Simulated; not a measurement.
The structure in question:

```
CELL_PARAMETERS angstrom
4.00314 0.00000 0.00000
-2.00157 3.46682 0.00000
0.00000 0.00000 19.70009
ATOMIC_POSITIONS crystal
Zn 0.66667 0.33333 0.33110
Ga 0.33333 0.66667 0.16836
As 0.66667 0.33333 0.20778
Se 0.33333 0.66667 0.04276
Zn 0.33333 0.66667 0.66444
Ga 0.00000 0.00000 0.50169
As 0.33333 0.66667 0.54111
Se 0.00000 0.00000 0.37609
Zn 0.00000 0.00000 0.99777
Ga 0.66667 0.33333 0.83503
As 0.00000 0.00000 0.87444
Se 0.66667 0.33333 0.70942
```

Give a crystallographic description of this input.

The structure is one of ZnGaAsSe. Space group R3m (No. 160), lattice rhombohedral (trigonal R). It has 12 atoms to the cell (3 Zn, 3 Ga, 3 As, 3 Se). Zn sits among three Se and one As in a tetrahedral arrangement (2.48 Å to Se, 2.43 Å to As). Ga bonds to three As and one Se in a tetrahedral arrangement (2.44 Å to As, 2.47 Å to Se). Each As atom has three Ga and one Zn in a tetrahedral arrangement (2.44 Å to Ga, 2.43 Å to Zn) around it. The coordination shell of Se holds three Zn and one Ga in a tetrahedral arrangement (2.48 Å to Zn, 2.47 Å to Ga). The bonds build a three-dimensional framework.

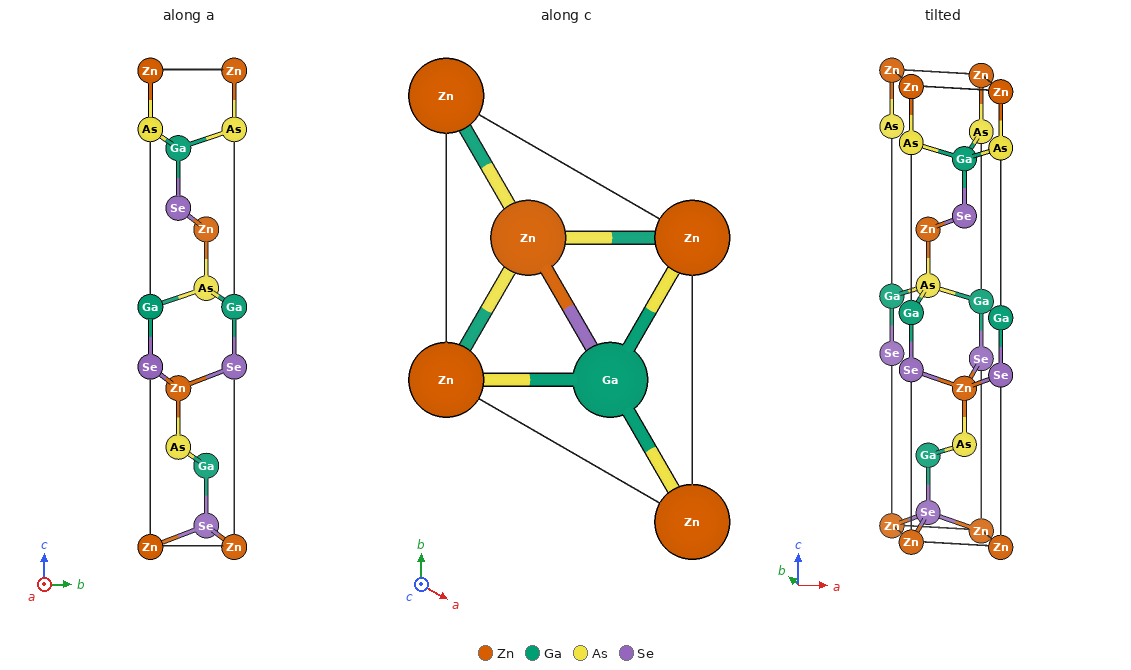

Crystal structure, ball-and-stick style, seen along the a axis, along the c axis and slightly off an axis. One conventional unit cell is outlined, and atoms on its boundary appear in each equivalent place. Colours: zinc orange, gallium teal, arsenic yellow, selenium purple.

The model was built from a structure listed in the Materials Project. Atoms and cell were optimised with DFT, r2SCAN, plane waves, PAW.

Timing: the r2SCAN relaxation behind this (4 atoms in its input) took 41 s of wall time on 2 threads of Intel Xeon Platinum 8488C (Sapphire Rapids), with a peak memory of 0.69 GiB. Command: `dft run input.yaml --threads 2 --pin off --max-ram 2211MiB --backend cpu --events-out ev --progress --plain --runs-dir out`. The host was shared, and the program was a development build.
